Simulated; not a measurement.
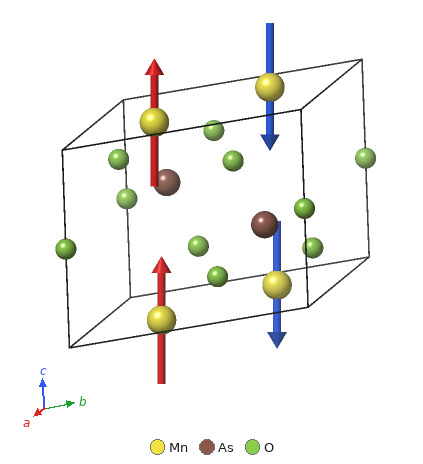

An orthographic spheres-only view of the structure, slightly off an axis. Lines trace the edges of the simulation cell. Arrows are the site magnetic moments above 0.25 μB (those induced on non-metal atoms are left out); longer means larger, and red and blue are up and down (without spin-orbit coupling the axis itself is arbitrary).

This is the lowest state found for Mn2As2O7. Level of theory and settings: DFT, PAW plane waves, PBE, a plane-wave cutoff of 420 eV, a 4×4×4 grid in reciprocal space, tetrahedron occupations, collinear spins.

**What is the magnetic arrangement?**

Antiferromagnetic (within this cell). Site moments: 1 Mn +4.1 μB and 1 Mn −4.1 μB. The net spin moment of the whole cell is 0.0 μB.

Where the cell comes from: a measured structure from the Crystallography Open Database, scaled to 100.7 % of the listed volume. No relaxation was applied. It went into a calculation with the program.

Cost: the run behind this (11 atoms in its input) took 57 s of wall time on 2 threads (processor not recorded). The program was a development build.
